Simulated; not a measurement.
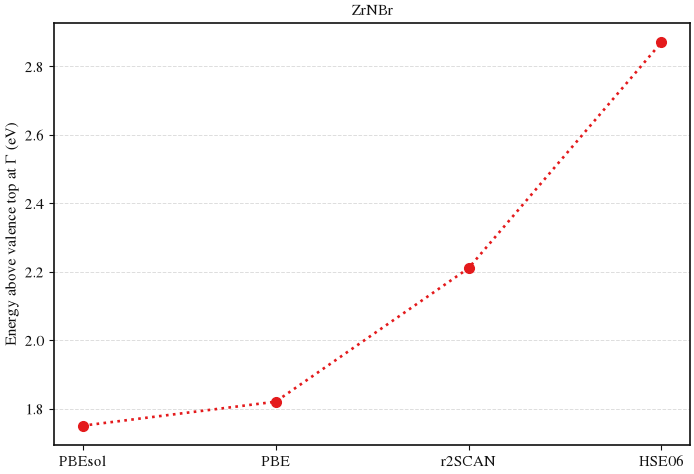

Lowest conduction level at Γ, counted from the valence-band top at Γ, by several methods on one cell of ZrNBr, space group Pmmn (No. 59), 6 atoms in the cell; a = 3.62 Å, b = 4.12 Å, c = 9.02 Å, α = 90.00°, β = 90.00°, γ = 90.00°. All runs are without spin-orbit coupling and carry no moments.

```
method  program  Γ (eV)
PBEsol  unnamed    1.75
   PBE  unnamed    1.82
r2SCAN  unnamed    2.21
 HSE06  unnamed    2.87
```

One method is left out: PBE0. Predict its row. It was run as: PBE0, built-in PAW, 6×4×2 k mesh, 420 eV cutoff, Fermi-Dirac smearing of 0.05 eV.

Answer. PBE0 keeps the long-range exact exchange that HSE06 screens off, so it lies above HSE06, here by 0.71 eV at Γ. PBE0 gives 3.58 eV at Γ, which is +1.76 eV from PBE at Γ.

How do the methods rank at Γ?

Answer. From low to high: PBEsol 1.75, PBE 1.82, r2SCAN 2.21, HSE06 2.87, PBE0 3.58 eV.

Settings. PBEsol: built-in PAW, 7×7×3 k mesh, 420 eV cutoff, Fermi-Dirac smearing of 0.05 eV. PBE: built-in PAW, 7×7×3 k mesh, 420 eV cutoff, Fermi-Dirac smearing of 0.05 eV. r2SCAN: built-in PAW, 7×7×3 k mesh, 500 eV cutoff, Fermi-Dirac smearing of 0.05 eV. HSE06: built-in PAW, 6×4×2 k mesh, 420 eV cutoff, Fermi-Dirac smearing of 0.05 eV.

These are five of the 6 methods that were run on this cell. Spin-orbit coupling is left out, which matters for Br. The cell is a database's computed one. PBEsol, r2SCAN, HSE06 and PBE0: the PAW data sets were made with another functional. LDA, GGA and most meta-GGA functionals understate gaps. HSE06 and PBE0: the k mesh is thin for exact exchange.

Wall-clock times with 6 atoms in the input: PBE single point, 3.8 s on 2 threads; PBEsol band structure, 39 s on 2 threads; r2SCAN band structure, 42 s on 2 threads; HSE06 band structure, 80 s on one NVIDIA H100 GPU, with 2 threads; PBE0 band structure, 91 s on one NVIDIA H100 GPU, with 2 threads. They ran on 2 threads of various AMD EPYC and Intel Xeon processors, plus one NVIDIA H100 GPU for 2 of the runs. Each time covers all that its run computed. The hosts were shared, so the times are rough. The program was a development build.
